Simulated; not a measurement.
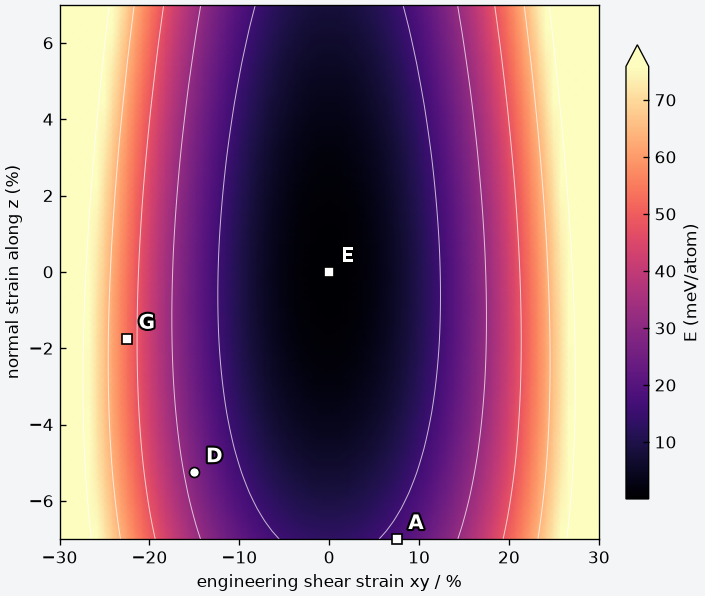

NaH (Fm-3m, No. 225; 2 atoms in the cell). 
- The energy is mapped over two homogeneous strains (x, y and z along the cube axes).
- The first coordinate is: engineering shear strain xy; the second: normal strain along z.
- Nothing is relaxed (symmetry fixes all fractional coordinates).
- Grid: 9 × 9 points; 45 points were computed and 36 follow by symmetry.
- Points are written as (first, second).
- All energies are given in meV/atom relative to the lowest grid point.
- These are results of DFT r2SCAN, scalar-relativistic, plane waves, PAW, not measurements. Settings: cutoff 520 eV, k-mesh 8×8×8, fermi-dirac smearing 0.2 eV, no spin polarisation.

In the figure: a smooth colour map with a few white contour lines, one colour for all values above the top of the scale, lettered points. Between grid points the surface is interpolated.

Rank the lettered points by energy, lowest first.

Answer. E (0 meV/atom), A (18 meV/atom), D (28 meV/atom), G (53 meV/atom).

Which space group has the cell at each letter?

Answer. A: Immm; D: Immm; E: Fm-3m; G: Immm.

What kind of point is each of D, E, G: minimum, saddle, maximum or slope?

Answer. D: on a slope; E: minimum; G: on a slope. (In these two coordinates alone; a stationary point may lie a little off the grid point.)

Cost: the run behind this (2 atoms in its input) took 2.2 min (wall time) on one thread of Arm Neoverse V2. Launch command: `dft run input.yaml --threads 1 --pin off --max-ram 2048MiB --backend cpu --events-out ev --progress --plain --runs-dir out`. The host was shared, and the program was a development build.
